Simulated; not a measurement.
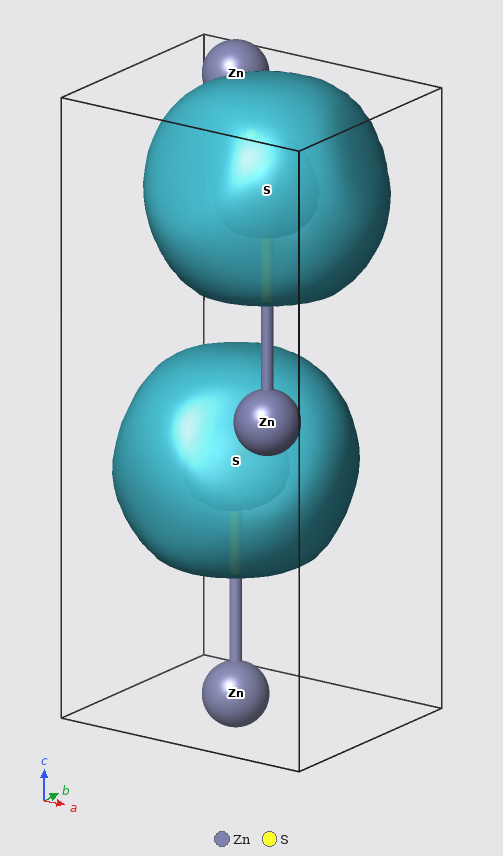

The picture shows: ZnS. Isosurface of the ELF at 0.65 (cyan), seen slightly off an axis. Only the valence region is drawn (cores and ρ < 0.01 e/Å³ removed). Sticks mark near contacts.

Space group P6₃mc; a cell that goes back to a database of computed crystals (as listed there, or changed since), not necessarily the ambient phase.

These are results of DFT PBEsol, scalar-relativistic, plane waves, PAW, not measurements.

In a PAW calculation such maps are meaningful between the atoms, not at the nuclei.

Input file:

```
crystal:
  lattice:
    - [3.820543535, 0.0, 0.0]
    - [-1.9102717675, 3.3086877575, 0.0]
    - [0.0, 0.0, 6.0835925024]
  atoms:
    - { symbol: Zn, position: [0.6666666667, 0.3333333333, 0.496262988] }
    - { symbol: Zn, position: [0.3333333333, 0.6666666667, 0.996262988] }
    - { symbol: S, position: [0.3333333333, 0.6666666667, 0.378736012] }
    - { symbol: S, position: [0.6666666667, 0.3333333333, 0.878736012] }
basis:
  ecutwfc: 420
kpoints:
  mp_grid: { grid: [12, 12, 6] }
hamiltonian:
  xc: pbesol
scf:
  occupations: { method: gaussian, width: 0.02 }
output:
  forces: true
  stress: true
  eigenvalues: true
  write_density: true
  write_potential: true
  elf: true
  volumetric_format: npy
relax:
  adjacent_minimum: "off"
  f_tol: 0.01
  max_steps: 60
  cell: { stress_tol: 0.1 }
```

Run with:

```sh
dft run input.yaml --threads 1 --pin off --max-ram 2560MiB --backend cpu --events-out ev --progress --plain --runs-dir out
```

Below, planes, directions and counts refer to the conventional cell (a = 3.78 Å, b = 3.78 Å, c = 6.21 Å, α = 90.00°, β = 90.00°, γ = 120.00°).

The fields are those of the relaxed geometry.

> Where are the electrons localised?

The surface consists of two regions wrapped around S (the valence shell of each), counted in one cell of 4 atoms. Any copies at cell faces, edges or corners count once.

Values along some short contacts:
Zn–S (2.32 Å): the ELF peaks at about 0.90 in the valence shell of S, 0.8 Å from its nucleus, and is about 0.55 at the midpoint.

> Does the calculation make it a metal, or give it a gap?

It is gapped, with a Kohn–Sham gap of 2.2 eV at the computed k-points (the band edges may lie off the mesh, which would make the gap smaller).

The PBEsol cell relaxation behind this (4 atoms in its input) took 76 s (wall time) on one thread of Arm Neoverse V1, with a peak memory of 0.39 GiB. The host was shared, so the time is rough. The program was a development build.
